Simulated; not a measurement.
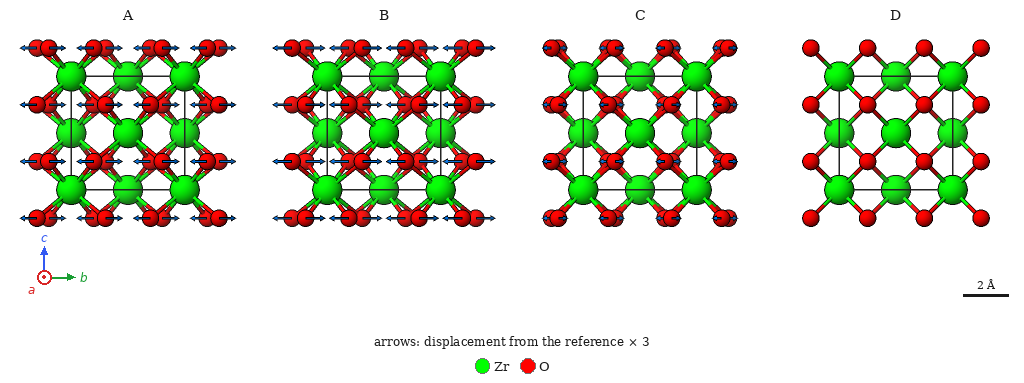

Solid ZrO$_{2}$ (Fm-3m): a normal mode at the zone centre (one arbitrary combination within a set of 3 degenerate modes) is frozen in with the cell fixed, the amplitude being the largest displacement of an atom. The picture is a ball-and-stick view of the conventional cell (4 times the calculation's cell), seen along the a axis. Blue arrows: displacements from the reference. Lengths and directions refer to the drawn axes.

These are results of DFT PBE, scalar-relativistic, plane waves, PAW, not measurements. (plane-wave cutoff 420 eV; k-point mesh 8 × 8 × 8; occupations gaussian; smearing width 0.05 eV; no spin polarisation). Energies (free energies at the smearing named) are counted from the cell as listed in its source, which wasn't relaxed.

Question: Rank the frames from lowest to highest energy.

Answer: Lowest first: D (the amplitude 0.00 Å, 0.00 eV/cell), C (the amplitude −0.15 Å, 0.45 eV/cell), A (the amplitude 0.2625 Å, 1.52 eV/cell), B (the amplitude −0.30 Å, 2.06 eV/cell). Over the whole scan: the harmonic wavenumber of the mode is 571 cm⁻¹, a stable vibration. Of the computed points the lowest is at the amplitude 0.00 Å, 0.00 eV/cell. The well is symmetric. At the highest point the shortest interatomic distance is 1.94 Å, against 2.19 Å in the reference.

Wall-clock times, where recorded: PBE single point (9 runs, 3 atoms), 0.56 to 1.2 s each on 1 to 2 threads; PBE phonon run, 1.9 s on 2 threads. They ran on AMD EPYC 9R45 (Zen 5) or Intel Xeon at 2.7 GHz. The times give a sense of scale, and aren't a controlled comparison. The hosts were shared with other jobs. The program was a development build.
